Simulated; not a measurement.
## Field-gradient calculation, with input and output: Ba$_{8}$Ti$_{8}$O$_{23}$F (part 3 of 3)

Continued. System: Ba$_{8}$Ti$_{8}$O$_{23}$F (defect cell, 40 atoms in the cell). Method: DFT, PBE, plane-wave PAW, default files, scalar-relativistic, spin-polarised; cutoff 420 eV, 3×3×3 k-mesh, Fermi–Dirac smearing of 0.01 eV, collinear spins. The structure derives from an entry of the Crystallography Open Database. It belongs to a series of runs on one base structure; here: F on a O site, charge +0, host positions.

### Output, continued
```
  k-point 1 ↑: bands = ["-46.2967", "-46.2954", "-45.9683", "-45.9683", "-45.9675", "-45.9675", "-45.9287", "-45.9279", "-22.7671", "-22.6649", "-22.5067", "-22.5049", "-22.5038", "-22.5021", "-22.2536", "-22.2533", "-22.2363", "-22.2343", "-22.2337", "-22.2318", "-22.2243", "-22.2213", "-22.2145", "-22.2144", "-22.2118", "-22.2022", "-22.2021", "-22.1741", "-22.1716", "-22.1641", "-22.1633", "-22.1619", "-14.6199", "-14.4227", "-14.3678", "-14.3313", "-14.1860", "-14.1376", "-14.0960", "-14.0609",
      "-14.0429", "-6.6323", "-6.6170", "-6.5240", "-6.4709", "-6.3213", "-6.2487", "-6.0352", "-5.8945", "-5.8622", "-5.8443", "-5.7983", "-5.7965", "-5.7724", "-5.7417", "-5.7226", "-5.6973", "-5.6608", "-5.6472", "-5.5907", "-5.5717", "-5.5682", "-5.5375", "-5.5284", "-0.2345", "-0.1618", "-0.1337", "0.0583", "0.1904", "0.2872", "0.3127", "0.3462", "0.3498", "0.4119", "0.4226", "0.4444", "0.4716", "0.4927", "0.6172", "0.6244",
      "0.6373", "0.6636", "0.6874", "0.7037", "0.7502", "0.7571", "0.7597", "0.7891", "3.1515", "4.4214", "4.4584", "6.1027", "6.1761", "6.2001", "6.3755", "6.4323", "6.5068", "6.6498", "6.6770", "6.7376", "6.7786", "6.8272", "6.9389", "6.9593", "7.0047", "7.1824", "7.4335", "7.4387", "7.4742", "7.6178", "7.6194", "7.6471", "7.6633", "7.6775", "7.6910", "7.7277", "7.8223", "7.8433", "7.8556", "7.9497",
      "7.9907", "7.9990", "8.0046", "8.0077", "8.1715", "8.1795", "8.3317", "8.4648", "8.5544", "8.6174", "8.6496", "8.6707", "8.6901", "8.8641", "8.8923", "8.9297", "8.9429", "9.1238", "9.1284", "9.2215", "9.2387", "9.2650", "9.3577", "9.3727", "9.3977", "9.4057", "9.4887", "9.6104", "9.6452", "9.6468", "9.6657", "9.6667", "9.8674", "9.9892", "10.0409", "10.0617", "10.1046", "10.1187", "10.1692", "10.3950",
      "12.1486", "12.4300", "12.6108", "12.7557", "12.8467", "12.9134", "13.4865", "13.5473", "13.5989", "13.6017", "13.6357", "13.7157", "13.8521", "14.0173", "14.0591", "14.0792", "14.0841", "14.1425", "14.1704", "14.2517", "14.2756", "14.4151", "14.4911", "14.4934", "14.5241", "14.6422", "14.7370", "14.8529", "15.1068", "15.1856", "15.2141", "15.8385", "15.8918", "15.9720", "16.0419", "16.5645", "16.7433", "16.7971", "17.0487", "17.0966",
      "17.3992"]
  k-point 2 ↑: bands = ["-46.2967", "-46.2954", "-45.9683", "-45.9683", "-45.9675", "-45.9675", "-45.9287", "-45.9279", "-22.7670", "-22.6649", "-22.5049", "-22.5049", "-22.5021", "-22.5021", "-22.2535", "-22.2534", "-22.2366", "-22.2360", "-22.2339", "-22.2336", "-22.2148", "-22.2144", "-22.2142", "-22.2119", "-22.2116", "-22.2022", "-22.2021", "-22.1741", "-22.1740", "-22.1717", "-22.1716", "-22.1633", "-14.6000", "-14.4091", "-14.3922", "-14.3544", "-14.1635", "-14.1192", "-14.1181", "-14.0804",
      "-14.0307", "-6.5296", "-6.5101", "-6.4728", "-6.4287", "-6.2943", "-6.2164", "-6.1862", "-5.9348", "-5.8835", "-5.8818", "-5.8438", "-5.8161", "-5.7893", "-5.7078", "-5.6988", "-5.6979", "-5.6777", "-5.6383", "-5.6168", "-5.6039", "-5.5831", "-5.5768", "-5.5467", "-0.2030", "-0.0033", "0.0081", "0.0860", "0.1704", "0.1958", "0.2937", "0.2955", "0.3445", "0.4034", "0.4307", "0.4641", "0.4886", "0.4952", "0.5279", "0.5791",
      "0.6245", "0.6271", "0.6287", "0.6510", "0.7084", "0.7636", "0.7779", "0.7822", "3.1520", "4.4112", "4.4500", "6.2872", "6.3037", "6.3939", "6.4973", "6.6858", "6.7317", "6.7634", "6.8200", "6.9502", "6.9534", "7.0028", "7.0142", "7.0342", "7.1803", "7.1943", "7.3172", "7.3953", "7.4584", "7.5379", "7.5422", "7.5777", "7.6515", "7.6631", "7.7088", "7.7797", "7.7803", "7.7925", "7.8055", "7.8207",
      "7.9512", "7.9529", "7.9818", "8.0208", "8.0417", "8.1341", "8.2258", "8.2907", "8.2933", "8.3739", "8.4076", "8.4866", "8.6695", "8.6915", "8.7565", "8.9113", "9.0715", "9.1055", "9.2698", "9.3068", "9.3148", "9.3201", "9.3236", "9.3273", "9.4041", "9.4718", "9.4890", "9.5112", "9.5747", "9.5892", "9.6547", "9.7116", "9.8193", "9.8228", "9.8271", "9.8343", "9.9453", "10.0403", "10.1359", "10.2015",
      "12.5785", "12.6382", "12.8838", "12.9343", "13.0133", "13.1682", "13.4462", "13.5275", "13.5885", "13.6035", "13.6318", "13.6929", "13.7215", "13.7410", "13.7785", "13.8698", "14.0185", "14.1723", "14.1728", "14.2093", "14.2608", "14.2653", "14.3158", "14.4571", "14.4601", "14.8796", "14.9040", "15.1524", "15.4584", "15.5014", "15.9342", "15.9803", "16.2420", "16.3544", "16.3869", "16.4174", "16.6594", "17.0361", "17.1178", "17.1192",
      "17.2945"]
  k-point 5 ↓: bands = ["-46.2986", "-46.2978", "-45.9873", "-45.9873", "-45.9869", "-45.9869", "-45.9639", "-45.9635", "-22.7520", "-22.6829", "-22.5068", "-22.5068", "-22.5054", "-22.5054", "-22.2645", "-22.2643", "-22.2465", "-22.2445", "-22.2440", "-22.2432", "-22.2428", "-22.2397", "-22.2392", "-22.2389", "-22.2388", "-22.2382", "-22.2379", "-22.2211", "-22.2032", "-22.2031", "-22.2020", "-22.2020", "-14.5952", "-14.4040", "-14.3879", "-14.3509", "-14.1692", "-14.1236", "-14.1232", "-14.0843",
      "-14.0296", "-6.5023", "-6.4346", "-6.4318", "-6.3451", "-6.2659", "-6.2458", "-6.1692", "-6.0134", "-5.8875", "-5.8574", "-5.8271", "-5.8246", "-5.7844", "-5.7589", "-5.7173", "-5.6916", "-5.6898", "-5.6522", "-5.6237", "-5.6223", "-5.6158", "-5.5954", "-5.5875", "-0.1214", "-0.0235", "0.0386", "0.1577", "0.1990", "0.2300", "0.2304", "0.2527", "0.2927", "0.3078", "0.3563", "0.3608", "0.3896", "0.4743", "0.4868", "0.4948",
      "0.5023", "0.6873", "0.7335", "0.7394", "0.7759", "0.8452", "0.8544", "0.8634", "3.2636", "4.4121", "4.4504", "6.4750", "6.4868", "6.5368", "6.5865", "6.6941", "6.6967", "6.7815", "6.9172", "6.9920", "7.0149", "7.0623", "7.0658", "7.1064", "7.1686", "7.2314", "7.2504", "7.3538", "7.4204", "7.4229", "7.4952", "7.6003", "7.6641", "7.7446", "7.7468", "7.7717", "7.7771", "7.7861", "7.8095", "7.8461",
      "7.8925", "7.9395", "7.9784", "8.0203", "8.0294", "8.0701", "8.0981", "8.1846", "8.2640", "8.2851", "8.3052", "8.3069", "8.4811", "8.5023", "8.6120", "8.7175", "8.8525", "8.8667", "9.3230", "9.3423", "9.3476", "9.4567", "9.4710", "9.4972", "9.5193", "9.5274", "9.5364", "9.5853", "9.6158", "9.6477", "9.6723", "9.6732", "9.7015", "9.7510", "9.7726", "9.7902", "9.9175", "9.9944", "10.0061", "10.0854",
      "12.8317", "12.8514", "13.0428", "13.1212", "13.1636", "13.1749", "13.3665", "13.3673", "13.5912", "13.6332", "13.6512", "13.7271", "13.7498", "13.7854", "13.7932", "13.8113", "13.8304", "13.8350", "13.9948", "13.9956", "14.0696", "14.1815", "14.1830", "14.1874", "14.8435", "15.4313", "15.4628", "15.5595", "15.5625", "15.7719", "15.8663", "15.9389", "16.3047", "16.5024", "16.5343", "16.6388", "16.6509", "16.8869", "17.1635", "17.2441",
      "17.2703"]
--- Löwdin populations: 40 sites ---
  site symbol       q [e]    m [muB]
     0     Ba      8.2251    -0.0000
     1     Ba      8.2251    -0.0000
     2     Ba      8.2251    -0.0000
     3     Ba      8.2251    -0.0000
     4     Ba      8.2261    -0.0000
     5     Ba      8.2261    -0.0000
     6     Ba      8.2261    -0.0000
     7     Ba      8.2261    -0.0000
     8     Ti     10.8231    -0.0025
     9     Ti     10.8081    -0.0225
    10     Ti     10.8081    -0.0225
    11     Ti     10.8026    -0.0415
    12     Ti     10.8231    -0.0025
    13     Ti     10.8081    -0.0225
    14     Ti     10.8081    -0.0225
    15     Ti     10.8026    -0.0415
    16      F      7.5265     0.0000
    17      O      6.8888     0.0018
    18      O      6.8888     0.0018
    19      O      6.8909     0.0033
    20      O      6.8373     0.0002
    21      O      6.8827     0.0019
    22      O      6.8827     0.0019
    23      O      6.8833     0.0035
    24      O      6.8850     0.0006
    25      O      6.8862     0.0023
    26      O      6.8850     0.0006
    27      O      6.8862     0.0023
    28      O      6.8850     0.0006
    29      O      6.8862     0.0023
    30      O      6.8850     0.0006
    31      O      6.8862     0.0023
    32      O      6.8850     0.0006
    33      O      6.8850     0.0006
    34      O      6.8862     0.0023
    35      O      6.8862     0.0023
    36      O      6.8850     0.0006
    37      O      6.8850     0.0006
    38      O      6.8862     0.0023
    39      O      6.8862     0.0023
  spilling = 0.008912 (of n_electrons = 321.000000)
```

### File populations.tsv
```
# site	symbol	l	j	q_up	q_dn
# orbitals = lowdin
# n_electrons = 321.000000
# spilling = 0.008912
0	Ba	0_5S	-	0.961917	0.961930
0	Ba	0_6S	-	0.176935	0.176942
0	Ba	1_5P	-	2.973686	2.973689
1	Ba	0_5S	-	0.961917	0.961930
1	Ba	0_6S	-	0.176935	0.176942
1	Ba	1_5P	-	2.973686	2.973689
2	Ba	0_5S	-	0.961917	0.961930
2	Ba	0_6S	-	0.176935	0.176942
2	Ba	1_5P	-	2.973686	2.973689
3	Ba	0_5S	-	0.961917	0.961930
3	Ba	0_6S	-	0.176935	0.176942
3	Ba	1_5P	-	2.973686	2.973689
4	Ba	0_5S	-	0.961937	0.961950
4	Ba	0_6S	-	0.176812	0.176820
4	Ba	1_5P	-	2.974294	2.974295
5	Ba	0_5S	-	0.961937	0.961950
5	Ba	0_6S	-	0.176812	0.176820
5	Ba	1_5P	-	2.974294	2.974295
6	Ba	0_5S	-	0.961937	0.961950
6	Ba	0_6S	-	0.176812	0.176820
6	Ba	1_5P	-	2.974294	2.974295
7	Ba	0_5S	-	0.961937	0.961950
7	Ba	0_6S	-	0.176812	0.176820
7	Ba	1_5P	-	2.974294	2.974295
8	Ti	0_3S	-	0.956823	0.956819
8	Ti	0_4S	-	0.242551	0.242574
8	Ti	1_3P	-	2.994125	2.994121
8	Ti	2_3D	-	1.216803	1.219297
9	Ti	0_3S	-	0.955267	0.955254
9	Ti	0_4S	-	0.249281	0.249481
9	Ti	1_3P	-	2.994029	2.994025
9	Ti	2_3D	-	1.194237	1.216509
10	Ti	0_3S	-	0.955267	0.955254
10	Ti	0_4S	-	0.249281	0.249481
10	Ti	1_3P	-	2.994029	2.994025
10	Ti	2_3D	-	1.194237	1.216509
11	Ti	0_3S	-	0.955270	0.955249
11	Ti	0_4S	-	0.249567	0.249935
11	Ti	1_3P	-	2.994043	2.994039
11	Ti	2_3D	-	1.181670	1.222811
12	Ti	0_3S	-	0.956823	0.956819
12	Ti	0_4S	-	0.242551	0.242574
12	Ti	1_3P	-	2.994125	2.994121
12	Ti	2_3D	-	1.216803	1.219297
13	Ti	0_3S	-	0.955267	0.955254
13	Ti	0_4S	-	0.249281	0.249481
13	Ti	1_3P	-	2.994029	2.994025
13	Ti	2_3D	-	1.194237	1.216509
14	Ti	0_3S	-	0.955267	0.955254
14	Ti	0_4S	-	0.249281	0.249481
14	Ti	1_3P	-	2.994029	2.994025
14	Ti	2_3D	-	1.194237	1.216509
15	Ti	0_3S	-	0.955270	0.955249
15	Ti	0_4S	-	0.249567	0.249935
15	Ti	1_3P	-	2.994043	2.994039
15	Ti	2_3D	-	1.181670	1.222811
16	F	0_2S	-	0.939481	0.939481
16	F	1_2P	-	2.823772	2.823749
17	O	0_2S	-	0.899864	0.899816
17	O	1_2P	-	2.545432	2.543660
18	O	0_2S	-	0.899864	0.899816
18	O	1_2P	-	2.545432	2.543660
19	O	0_2S	-	0.899635	0.899546
19	O	1_2P	-	2.547440	2.544236
20	O	0_2S	-	0.895528	0.895523
20	O	1_2P	-	2.523233	2.523052
21	O	0_2S	-	0.899675	0.899626
21	O	1_2P	-	2.542597	2.540775
22	O	0_2S	-	0.899675	0.899626
22	O	1_2P	-	2.542597	2.540775
23	O	0_2S	-	0.899561	0.899469
23	O	1_2P	-	2.543847	2.540434
24	O	0_2S	-	0.899671	0.899657
24	O	1_2P	-	2.543153	2.542548
25	O	0_2S	-	0.899646	0.899588
25	O	1_2P	-	2.544601	2.542368
26	O	0_2S	-	0.899671	0.899657
26	O	1_2P	-	2.543153	2.542548
27	O	0_2S	-	0.899646	0.899588
27	O	1_2P	-	2.544601	2.542368
28	O	0_2S	-	0.899671	0.899657
28	O	1_2P	-	2.543153	2.542548
29	O	0_2S	-	0.899646	0.899588
29	O	1_2P	-	2.544601	2.542368
30	O	0_2S	-	0.899671	0.899657
30	O	1_2P	-	2.543153	2.542548
31	O	0_2S	-	0.899646	0.899588
31	O	1_2P	-	2.544601	2.542368
32	O	0_2S	-	0.899671	0.899657
32	O	1_2P	-	2.543153	2.542548
33	O	0_2S	-	0.899671	0.899657
33	O	1_2P	-	2.543153	2.542548
34	O	0_2S	-	0.899646	0.899588
34	O	1_2P	-	2.544601	2.542368
35	O	0_2S	-	0.899646	0.899588
35	O	1_2P	-	2.544601	2.542368
36	O	0_2S	-	0.899671	0.899657
36	O	1_2P	-	2.543153	2.542548
37	O	0_2S	-	0.899671	0.899657
37	O	1_2P	-	2.543153	2.542548
38	O	0_2S	-	0.899646	0.899588
38	O	1_2P	-	2.544601	2.542368
39	O	0_2S	-	0.899646	0.899588
39	O	1_2P	-	2.544601	2.542368
```

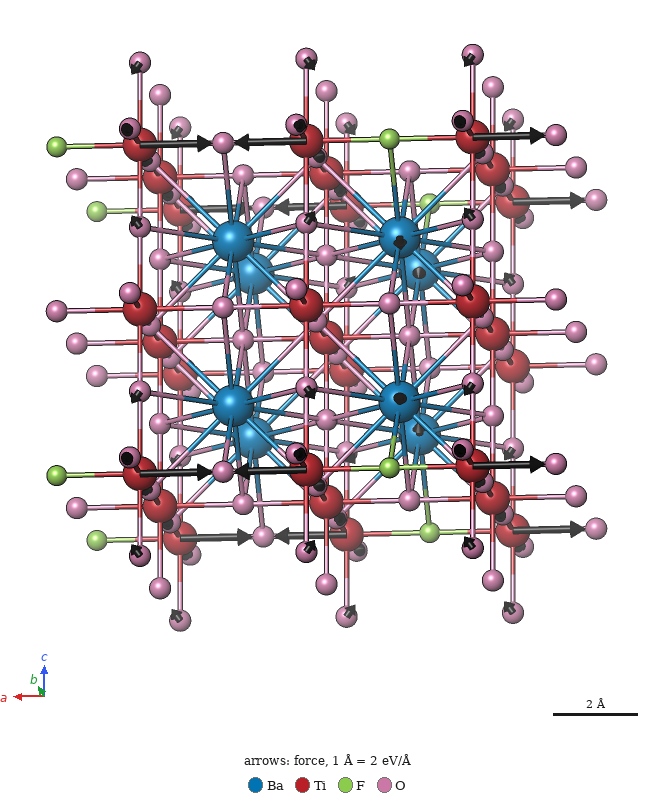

Fig. 1: Forces on the atoms as black arrows (ball-and-stick view of the cell of the calculation, seen at an oblique angle; bonded neighbours outside the cell are drawn too); the smallest are left out. The largest act on Ti9, Ti13 (3.53 eV/Å). Atoms are counted from 1 in the order of the input and aren't labelled in the picture. The geometry is not a stationary point of this energy.

The run was set up as follows.

### The input
```yaml
crystal:
  lattice:
    - [8.012, 0.0, 0.0]
    - [0.0, 8.012, 0.0]
    - [0.0, 0.0, 8.012]
  atoms:
    - { symbol: Ba, position: [0.25, 0.25, 0.25] }
    - { symbol: Ba, position: [0.25, 0.25, 0.75] }
    - { symbol: Ba, position: [0.25, 0.75, 0.25] }
    - { symbol: Ba, position: [0.25, 0.75, 0.75] }
    - { symbol: Ba, position: [0.75, 0.25, 0.25] }
    - { symbol: Ba, position: [0.75, 0.25, 0.75] }
    - { symbol: Ba, position: [0.75, 0.75, 0.25] }
    - { symbol: Ba, position: [0.75, 0.75, 0.75] }
    - { symbol: Ti, position: [0.0, 0.0, 0.0] }
    - { symbol: Ti, position: [0.0, 0.0, 0.5] }
    - { symbol: Ti, position: [0.0, 0.5, 0.0] }
    - { symbol: Ti, position: [0.0, 0.5, 0.5] }
    - { symbol: Ti, position: [0.5, 0.0, 0.0] }
    - { symbol: Ti, position: [0.5, 0.0, 0.5] }
    - { symbol: Ti, position: [0.5, 0.5, 0.0] }
    - { symbol: Ti, position: [0.5, 0.5, 0.5] }
    - { symbol: F, position: [0.25, 0.0, 0.0], spin: 1.0 }
    - { symbol: O, position: [0.25, 0.0, 0.5] }
    - { symbol: O, position: [0.25, 0.5, 0.0] }
    - { symbol: O, position: [0.25, 0.5, 0.5] }
    - { symbol: O, position: [0.75, 0.0, 0.0] }
    - { symbol: O, position: [0.75, 0.0, 0.5] }
    - { symbol: O, position: [0.75, 0.5, 0.0] }
    - { symbol: O, position: [0.75, 0.5, 0.5] }
    - { symbol: O, position: [0.0, 0.25, 0.0] }
    - { symbol: O, position: [0.0, 0.25, 0.5] }
    - { symbol: O, position: [0.0, 0.75, 0.0] }
    - { symbol: O, position: [0.0, 0.75, 0.5] }
    - { symbol: O, position: [0.5, 0.25, 0.0] }
    - { symbol: O, position: [0.5, 0.25, 0.5] }
    - { symbol: O, position: [0.5, 0.75, 0.0] }
    - { symbol: O, position: [0.5, 0.75, 0.5] }
    - { symbol: O, position: [0.0, 0.0, 0.25] }
    - { symbol: O, position: [0.0, 0.0, 0.75] }
    - { symbol: O, position: [0.0, 0.5, 0.25] }
    - { symbol: O, position: [0.0, 0.5, 0.75] }
    - { symbol: O, position: [0.5, 0.0, 0.25] }
    - { symbol: O, position: [0.5, 0.0, 0.75] }
    - { symbol: O, position: [0.5, 0.5, 0.25] }
    - { symbol: O, position: [0.5, 0.5, 0.75] }
magnetization:
  spin_polarized: true
kpoints:
  mp_grid: { grid: [3, 3, 3] }
scf:
  occupations: { method: fermi_dirac, width: 0.01 }
hamiltonian:
  xc: pbe
  pseudopotentials: { kind: paw }
output:
  forces: true
  stress: true
  populations: true
  efg:
    quadrupole_moments_barn: { Ba: 0.236, Ti: 0.247, O: -0.02558 }
    contact_densities: true
```

Launch command:
```bash
dft run input.yaml --threads 4 --pin off --max-ram 8192MiB --backend cpu --events-out ev --progress --plain --runs-dir out
```

### Results in brief

```tsv
quantity	value
outcome	converged
electrons treated	321
free energy	−81517.3282 eV
Fermi energy	12.394 eV
net moment of the cell	−0.14 μB
integrated absolute moment	0.21 μB
pressure	2.32 GPa
field gradient V_zz (10²¹ V/m²)	Ba 5.92, Ba 5.92, Ba 5.92, Ba 5.92, Ba −0.15, Ba −0.15, Ba −0.15, Ba −0.15 (the first 8 of 40 sites)
largest force (length of the vector)	3.527 eV/Å
hardware	4 threads of Arm Neoverse V1, 24 GiB of memory available, shared host
wall time	1.9 min (CPU time 7.5 min)
peak memory	2.9 GiB
```

### Notes

Warnings of the run: the field gradients leave out spin–orbit coupling.
